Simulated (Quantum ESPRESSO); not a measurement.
**Run report: SbAs, band-structure run (part 1 of 2)**

The run: band-structure run of SbAs (R3m, 2 atoms in the cell). Method and program: Kohn-Sham DFT of a periodic cell, PBEsol, PseudoDojo 0.4.1 SR PBEsol standard, no spin polarisation (Quantum ESPRESSO 7.5).

The structure derives from a Materials Project entry.

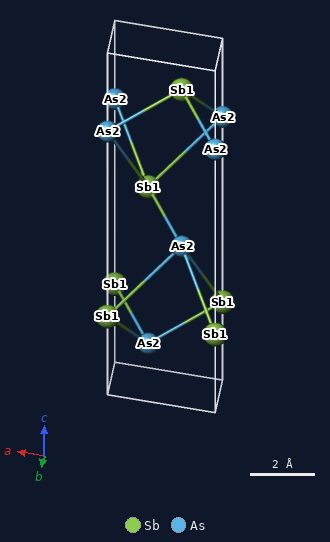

**Figure 1.** The structure (ball-and-stick view of the cell 3 times as large as that of the calculation, set on its symmetry axes, seen at an oblique angle; atoms are numbered from 1 in the order of the input).

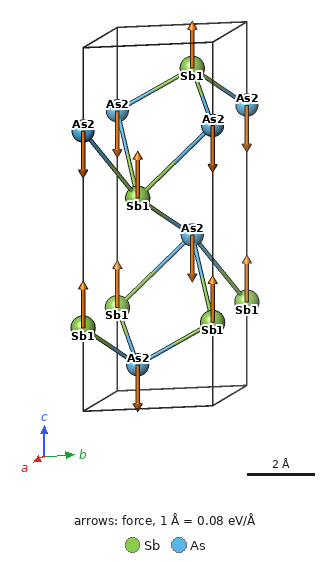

**Figure 2.** Forces on the atoms as orange arrows (ball-and-stick view of the cell 3 times as large as that of the calculation, set on its symmetry axes, seen slightly off an axis; atoms are numbered from 1 in the order of the input). The largest act on Sb1 (0.12 eV/Å); As2 (0.12 eV/Å). The geometry is not a stationary point of this energy.

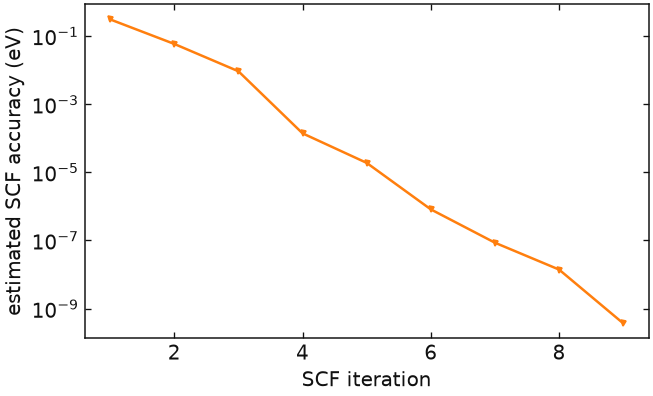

**Figure 3.** Convergence of the self-consistent field: estimated SCF accuracy against the iteration. The field takes 9 iterations in all.

The input that produced these results follows, with the program's output.

Input:
```
&CONTROL
  calculation = 'scf'
  prefix = 'pwscf'
  outdir = './tmp'
  pseudo_dir = './pseudo'
  tprnfor = .true.
  tstress = .true.
  disk_io = 'low'
/
&SYSTEM
  ibrav = 0
  nat = 2
  ntyp = 2
  ecutwfc = 84
  nbnd = 22
  occupations = 'smearing'
  smearing = 'fd'
  degauss = 0.00367493
/
&ELECTRONS
  conv_thr = 4d-10
  electron_maxstep = 120
  mixing_beta = 0.5
/
ATOMIC_SPECIES
Sb   121.7600 Sb.upf
As    74.9216 As.upf
CELL_PARAMETERS angstrom
   2.0327141219    1.1735880455    3.7165943000
  -2.0327141219    1.1735880455    3.7165943000
   0.0000000000   -2.3471760909    3.7165943000
ATOMIC_POSITIONS angstrom
Sb     0.0000000000    0.0000000001    8.5953853658
As     0.0000000000    0.0000000000    2.5544198338
K_POINTS automatic
8 8 8 0 0 0
```

File bands.in:
```
&CONTROL
  calculation = 'bands'
  prefix = 'pwscf'
  outdir = './tmp'
  pseudo_dir = './pseudo'
  disk_io = 'low'
  verbosity = 'high'
/
&SYSTEM
  ibrav = 0
  nat = 2
  ntyp = 2
  ecutwfc = 84
  nbnd = 22
  occupations = 'smearing'
  smearing = 'fd'
  degauss = 0.00367493
/
&ELECTRONS
  conv_thr = 1d-08
  electron_maxstep = 120
  mixing_beta = 0.5
  diago_full_acc = .true.
/
ATOMIC_SPECIES
Sb   121.7600 Sb.upf
As    74.9216 As.upf
CELL_PARAMETERS angstrom
   2.0327141219    1.1735880455    3.7165943000
  -2.0327141219    1.1735880455    3.7165943000
   0.0000000000   -2.3471760909    3.7165943000
ATOMIC_POSITIONS angstrom
Sb     0.0000000000    0.0000000001    8.5953853658
As     0.0000000000    0.0000000000    2.5544198338
K_POINTS crystal
60
 0.0000000000  0.0000000000  0.0000000000 1
 0.0625000000  0.0000000000  0.0000000000 1
 0.1250000000  0.0000000000  0.0000000000 1
 0.1875000000  0.0000000000  0.0000000000 1
 0.2500000000  0.0000000000  0.0000000000 1
 0.3125000000  0.0000000000  0.0000000000 1
 0.3750000000  0.0000000000  0.0000000000 1
 0.4375000000  0.0000000000  0.0000000000 1
 0.5000000000  0.0000000000  0.0000000000 1
 0.5000000000  0.0388567260 -0.0388567260 1
 0.5000000000  0.0777134519 -0.0777134519 1
 0.5000000000  0.1165701779 -0.1165701779 1
 0.5000000000  0.1554269039 -0.1554269039 1
 0.5000000000  0.1942836299 -0.1942836299 1
 0.5000000000  0.2331403558 -0.2331403558 1
 0.7668596442  0.5000000000  0.2331403558 1
 0.7287368379  0.5000000000  0.2712631621 1
 0.6906140316  0.5000000000  0.3093859684 1
 0.6524912252  0.5000000000  0.3475087748 1
 0.6143684189  0.5000000000  0.3856315811 1
 0.5762456126  0.5000000000  0.4237543874 1
 0.5381228063  0.5000000000  0.4618771937 1
 0.5000000000  0.5000000000  0.5000000000 1
 0.4285714286  0.4285714286  0.4285714286 1
 0.3571428571  0.3571428571  0.3571428571 1
 0.2857142857  0.2857142857  0.2857142857 1
 0.2142857143  0.2142857143  0.2142857143 1
 0.1428571429  0.1428571429  0.1428571429 1
 0.0714285714  0.0714285714  0.0714285714 1
 0.0000000000  0.0000000000  0.0000000000 1
 0.0366570178  0.0000000000 -0.0366570178 1
 0.0733140356  0.0000000000 -0.0733140356 1
 0.1099710534  0.0000000000 -0.1099710534 1
 0.1466280712  0.0000000000 -0.1466280712 1
 0.1832850890  0.0000000000 -0.1832850890 1
 0.2199421067  0.0000000000 -0.2199421067 1
 0.2565991245  0.0000000000 -0.2565991245 1
 0.2932561423  0.0000000000 -0.2932561423 1
 0.3299131601  0.0000000000 -0.3299131601 1
 0.3665701779  0.0000000000 -0.3665701779 1
 0.6334298221  0.3665701779  0.0000000000 1
 0.5889532147  0.4110467853  0.0000000000 1
 0.5444766074  0.4555233926  0.0000000000 1
 0.5000000000  0.5000000000  0.0000000000 1
 0.5667149110  0.5667149110  0.1165701779 1
 0.6334298221  0.6334298221  0.2331403558 1
 0.6143684189  0.6143684189  0.2712631621 1
 0.5953070158  0.5953070158  0.3093859684 1
 0.5762456126  0.5762456126  0.3475087748 1
 0.5571842095  0.5571842095  0.3856315811 1
 0.5381228063  0.5381228063  0.4237543874 1
 0.5190614032  0.5190614032  0.4618771937 1
 0.5000000000  0.5000000000  0.5000000000 1
 0.5000000000  0.0000000000  0.0000000000 1
 0.5444766074  0.0610950297  0.0610950297 1
 0.5889532147  0.1221900593  0.1221900593 1
 0.6334298221  0.1832850890  0.1832850890 1
 0.6779064294  0.2443801186  0.2443801186 1
 0.7223830368  0.3054751483  0.3054751483 1
 0.7668596442  0.3665701779  0.3665701779 1
```

Launch command:
```bash
OMP_NUM_THREADS=1 pw.x -in pw.in > pw.out
OMP_NUM_THREADS=1 pw.x -in bands.in > bands.out
```

Output:
```
This program is part of the open-source Quantum ESPRESSO suite
     for quantum simulation of materials; please cite
         "P. Giannozzi et al., J. Phys.:Condens. Matter 21 395502 (2009);
         "P. Giannozzi et al., J. Phys.:Condens. Matter 29 465901 (2017);
         "P. Giannozzi et al., J. Chem. Phys. 152 154105 (2020);
          URL
     in publications or presentations arising from this work. More details at

     Message from routine setup:
     using ibrav=0 with symmetry is DISCOURAGED, use correct ibrav instead

     G-vector sticks info
     --------------------
     sticks:   dense  smooth     PW     G-vecs:    dense   smooth      PW
     Sum        1517    1517    455                37307    37307    6119

     Using Slab Decomposition

     bravais-lattice index     =            0
     lattice parameter (alat)  =       8.3067  a.u.
     unit-cell volume          =     358.9922 (a.u.)^3
     number of atoms/cell      =            2
     number of atomic types    =            2
     number of electrons       =        30.00
     number of Kohn-Sham states=           22
     kinetic-energy cutoff     =      84.0000  Ry
     charge density cutoff     =     336.0000  Ry
     scf convergence threshold =      4.0E-10
     mixing beta               =       0.5000
     number of iterations used =            8  plain     mixing
     Exchange-correlation= PBESOL
                           (   1   4  10   8   0   0   0)

     celldm(1)=   8.306697  celldm(2)=   0.000000  celldm(3)=   0.000000
     celldm(4)=   0.000000  celldm(5)=   0.000000  celldm(6)=   0.000000

     crystal axes: (cart. coord. in units of alat)
               a(1) = (   0.462431   0.266985   0.845504 )
               a(2) = (  -0.462431   0.266985   0.845504 )
               a(3) = (   0.000000  -0.533969   0.845504 )

     reciprocal axes: (cart. coord. in units 2 pi/alat)
               b(1) = (  1.081243  0.624256  0.394242 )
               b(2) = ( -1.081243  0.624256  0.394242 )
               b(3) = (  0.000000 -1.248512  0.394242 )

     PseudoPot. # 1 for Sb read from file:
     Sb.upf
     Pseudo is Norm-conserving + core correction, Zval = 15.0
     Generated using ONCVPSP code by D. R. Hamann
     Using radial grid of 1434 points,  6 beta functions with:
                l(1) =   0
                l(2) =   0
                l(3) =   1
                l(4) =   1
                l(5) =   2
                l(6) =   2

     PseudoPot. # 2 for As read from file:
     As.upf
     Pseudo is Norm-conserving + core correction, Zval = 15.0
     Generated using ONCVPSP code by D. R. Hamann
     Using radial grid of 1342 points,  6 beta functions with:
                l(1) =   0
                l(2) =   0
                l(3) =   1
                l(4) =   1
                l(5) =   2
                l(6) =   2

     atomic species   valence    mass     pseudopotential
     Sb               15.00   121.76000     Sb( 1.00)
     As               15.00    74.92160     As( 1.00)

      6 Sym. Ops. (no inversion) found

   Cartesian axes

     site n.     atom                  positions (alat units)
         1        Sb     tau(   1) = (   0.0000000   0.0000000   1.9554010  )
         2        As     tau(   2) = (   0.0000000   0.0000000   0.5811159  )

     number of k points=    65  Fermi-Dirac smearing, width (Ry)=  0.0037
                       cart. coord. in units 2pi/alat
        k(    1) = (   0.0000000   0.0000000   0.0000000), wk =   0.0039062
        k(    2) = (   0.0000000  -0.1560639   0.0492803), wk =   0.0234375
        k(    3) = (   0.0000000  -0.3121279   0.0985605), wk =   0.0234375
        k(    4) = (   0.0000000  -0.4681918   0.1478408), wk =   0.0234375
        k(    5) = (  -0.0000000   0.6242558  -0.1971211), wk =   0.0117188
        k(    6) = (  -0.1351553  -0.0780320   0.0985605), wk =   0.0234375
        k(    7) = (  -0.1351553  -0.2340959   0.1478408), wk =   0.0468750
        k(    8) = (  -0.1351553  -0.3901599   0.1971211), wk =   0.0468750
        k(    9) = (  -0.1351553   0.7022878  -0.1478408), wk =   0.0468750
        k(   10) = (  -0.1351553   0.5462238  -0.0985605), wk =   0.0468750
        k(   11) = (  -0.1351553   0.3901599  -0.0492803), wk =   0.0468750
        k(   12) = (  -0.1351553   0.2340959  -0.0000000), wk =   0.0234375
        k(   13) = (  -0.2703107  -0.1560639   0.1971211), wk =   0.0234375
        k(   14) = (  -0.2703107  -0.3121279   0.2464014), wk =   0.0468750
        k(   15) = (  -0.2703107   0.7803197  -0.0985605), wk =   0.0468750
        k(   16) = (  -0.2703107   0.6242558  -0.0492803), wk =   0.0468750
        k(   17) = (  -0.2703107   0.4681918  -0.0000000), wk =   0.0234375
        k(   18) = (  -0.4054660  -0.2340959   0.2956816), wk =   0.0234375
        k(   19) = (  -0.4054660   0.8583517  -0.0492803), wk =   0.0468750
        k(   20) = (  -0.4054660   0.7022878  -0.0000000), wk =   0.0234375
        k(   21) = (   0.5406214   0.3121279  -0.3942422), wk =   0.0117188
        k(   22) = (   0.0000000   0.0000000   0.1478408), wk =   0.0078125
        k(   23) = (   0.0000000  -0.1560639   0.1971211), wk =   0.0234375
        k(   24) = (   0.0000000  -0.3121279   0.2464014), wk =   0.0234375
        k(   25) = (  -0.0000000   0.7803197  -0.0985605), wk =   0.0234375
        k(   26) = (  -0.0000000   0.6242558  -0.0492803), wk =   0.0234375
        k(   27) = (  -0.0000000   0.4681918  -0.0000000), wk =   0.0234375
        k(   28) = (  -0.0000000   0.3121279   0.0492803), wk =   0.0234375
        k(   29) = (  -0.1351553  -0.0780320   0.2464014), wk =   0.0234375
        k(   30) = (  -0.1351553  -0.2340959   0.2956816), wk =   0.0468750
        k(   31) = (  -0.1351553   0.8583517  -0.0492803), wk =   0.0468750
        k(   32) = (  -0.1351553   0.7022878  -0.0000000), wk =   0.0468750
        k(   33) = (  -0.1351553   0.5462238   0.0492803), wk =   0.0468750
        k(   34) = (  -0.1351553   0.3901599   0.0985605), wk =   0.0468750
        k(   35) = (  -0.2703107  -0.1560639   0.3449619), wk =   0.0234375
        k(   36) = (  -0.2703107   0.9363837  -0.0000000), wk =   0.0468750
        k(   37) = (  -0.2703107   0.7803197   0.0492803), wk =   0.0468750
        k(   38) = (  -0.2703107   0.6242558   0.0985605), wk =   0.0468750
        k(   39) = (  -0.2703107   0.4681918   0.1478408), wk =   0.0468750
        k(   40) = (   0.6757767   0.3901599  -0.3449619), wk =   0.0234375
        k(   41) = (   0.6757767   0.2340959  -0.2956816), wk =   0.0468750
        k(   42) = (   0.6757767   0.0780320  -0.2464014), wk =   0.0468750
        k(   43) = (   0.6757767  -0.0780320  -0.1971211), wk =   0.0234375
        k(   44) = (   0.5406214   0.3121279  -0.2464014), wk =   0.0234375
        k(   45) = (   0.5406214   0.1560639  -0.1971211), wk =   0.0468750
        k(   46) = (   0.4054660   0.2340959  -0.1478408), wk =   0.0234375
        k(   47) = (   0.0000000   0.0000000   0.2956816), wk =   0.0078125
        k(   48) = (   0.0000000  -0.1560639   0.3449619), wk =   0.0234375
        k(   49) = (  -0.0000000   0.9363837  -0.0000000), wk =   0.0234375
        k(   50) = (  -0.0000000   0.7803197   0.0492803), wk =   0.0234375
        k(   51) = (  -0.0000000   0.6242558   0.0985605), wk =   0.0234375
        k(   52) = (  -0.1351553  -0.0780320   0.3942422), wk =   0.0234375
        k(   53) = (  -0.1351553   1.0144157   0.0492803), wk =   0.0468750
        k(   54) = (  -0.1351553   0.8583517   0.0985605), wk =   0.0468750
        k(   55) = (  -0.1351553   0.7022878   0.1478408), wk =   0.0468750
        k(   56) = (   0.8109321   0.4681918  -0.2956816), wk =   0.0234375
        k(   57) = (   0.8109321   0.3121279  -0.2464014), wk =   0.0468750
        k(   58) = (   0.8109321   0.1560639  -0.1971211), wk =   0.0234375
        k(   59) = (   0.6757767   0.3901599  -0.1971211), wk =   0.0234375
        k(   60) = (   0.0000000  -0.0000000   0.4435225), wk =   0.0078125
        k(   61) = (   0.0000000   1.0924476   0.0985605), wk =   0.0234375
        k(   62) = (   0.0000000   0.9363837   0.1478408), wk =   0.0234375
        k(   63) = (   0.9460874   0.5462238  -0.2464014), wk =   0.0234375
        k(   64) = (   0.9460874   0.3901599  -0.1971211), wk =   0.0234375
        k(   65) = (  -0.0000000   0.0000000  -0.5913633), wk =   0.0039062

     Dense  grid:    37307 G-vectors     FFT dimensions: (  50,  50,  50)

     Initial potential from superposition of free atoms

     starting charge      29.9993, renormalised to      30.0000
     Starting wfcs are   18 randomized atomic wfcs +    4 random wfcs

     Self-consistent Calculation

     iteration #  1     ecut=    84.00 Ry     beta= 0.50
     Davidson diagonalization with overlap
     ethr =  1.00E-02,  avg # of iterations =  5.8

     Threshold (ethr) on eigenvalues was too large:
     Diagonalizing with lowered threshold

     Davidson diagonalization with overlap
     ethr =  7.67E-05,  avg # of iterations =  5.1

     total energy              =    -393.42771118 Ry
     estimated scf accuracy    <       0.02279135 Ry

     iteration #  2     ecut=    84.00 Ry     beta= 0.50
     Davidson diagonalization with overlap
     ethr =  7.60E-05,  avg # of iterations =  2.0

     total energy              =    -393.43146659 Ry
     estimated scf accuracy    <       0.00431481 Ry

     iteration #  3     ecut=    84.00 Ry     beta= 0.50
     Davidson diagonalization with overlap
     ethr =  1.44E-05,  avg # of iterations =  2.8

     total energy              =    -393.43204327 Ry
     estimated scf accuracy    <       0.00068035 Ry

     iteration #  4     ecut=    84.00 Ry     beta= 0.50
     Davidson diagonalization with overlap
     ethr =  2.27E-06,  avg # of iterations =  2.8

     total energy              =    -393.43207757 Ry
     estimated scf accuracy    <       0.00001022 Ry

     iteration #  5     ecut=    84.00 Ry     beta= 0.50
     Davidson diagonalization with overlap
     ethr =  3.41E-08,  avg # of iterations =  2.6

     total energy              =    -393.43207959 Ry
     estimated scf accuracy    <       0.00000140 Ry

     iteration #  6     ecut=    84.00 Ry     beta= 0.50
     Davidson diagonalization with overlap
     ethr =  4.66E-09,  avg # of iterations =  2.1

     total energy              =    -393.43207980 Ry
     estimated scf accuracy    <       0.00000006 Ry

     iteration #  7     ecut=    84.00 Ry     beta= 0.50
     Davidson diagonalization with overlap
     ethr =  1.93E-10,  avg # of iterations =  2.5

     total energy              =    -393.43207981 Ry
     estimated scf accuracy    <          6.3E-09 Ry

     iteration #  8     ecut=    84.00 Ry     beta= 0.50
     Davidson diagonalization with overlap
     ethr =  2.10E-11,  avg # of iterations =  2.2

     total energy              =    -393.43207981 Ry
     estimated scf accuracy    <          1.0E-09 Ry

     iteration #  9     ecut=    84.00 Ry     beta= 0.50
     Davidson diagonalization with overlap
     ethr =  3.34E-12,  avg # of iterations =  2.1

     End of self-consistent calculation

          k = 0.0000 0.0000 0.0000 (  4695 PWs)   bands (ev):

   -25.8692 -25.8692 -25.8522 -25.8522 -25.8448 -19.2188 -19.2188 -19.1898
   -19.1898 -19.1837  -3.4738   4.5758   7.8762   8.3344   8.3344  11.9949
    12.9706  12.9706  16.1901  16.1901  16.3715  17.7078

          k = 0.0000-0.1561 0.0493 (  4664 PWs)   bands (ev):

   -25.8692 -25.8690 -25.8521 -25.8521 -25.8447 -19.2191 -19.2175 -19.1903
   -19.1902 -19.1828  -3.2944   3.9816   7.9155   8.2396   8.3817  12.0696
    12.5349  12.6975  15.3603  15.9004  16.2106  18.9127

          k = 0.0000-0.3121 0.0986 (  4669 PWs)   bands (ev):

   -25.8690 -25.8686 -25.8521 -25.8521 -25.8445 -19.2200 -19.2144 -19.1915
   -19.1911 -19.1807  -2.7677   2.6421   7.7889   8.0428   8.7766  11.3346
    11.8179  12.0244  15.5520  16.2079  17.1071  21.0190

          k = 0.0000-0.4682 0.1478 (  4652 PWs)   bands (ev):

   -25.8689 -25.8682 -25.8520 -25.8520 -25.8442 -19.2210 -19.2114 -19.1926
   -19.1919 -19.1784  -1.9533   1.1654   7.7668   7.8817   9.2335  10.4703
    10.9400  11.4313  16.5712  17.9266  18.8373  20.5979

          k =-0.0000 0.6243-0.1971 (  4640 PWs)   bands (ev):

   -25.8689 -25.8680 -25.8520 -25.8520 -25.8441 -19.2214 -19.2102 -19.1931
   -19.1922 -19.1775  -1.2993   0.2660   7.7995   7.8235   9.6269   9.9315
    10.5472  11.2082  17.9236  18.6553  20.1648  20.6662

          k =-0.1352-0.0780 0.0986 (  4661 PWs)   bands (ev):

   -25.8691 -25.8690 -25.8521 -25.8521 -25.8447 -19.2193 -19.2174 -19.1907
   -19.1896 -19.1827  -3.2534   3.8793   7.5346   7.9580   9.0817  11.5076
    12.3919  13.2903  15.3263  16.2705  16.7764  18.4557

          k =-0.1352-0.2341 0.1478 (  4650 PWs)   bands (ev):

   -25.8690 -25.8688 -25.8521 -25.8520 -25.8445 -19.2196 -19.2156 -19.1918
   -19.1899 -19.1811  -2.8628   2.9943   7.1441   7.6113   9.2719  11.0576
    12.5740  13.0402  14.7879  16.8349  17.5196  19.3815

          k =-0.1352-0.3902 0.1971 (  4655 PWs)   bands (ev):
```

The PBEsol band structure behind this (2 atoms in its input) took 2 min of wall time on one thread of Intel Xeon Platinum 8488C (Sapphire Rapids). The host was shared with other jobs.
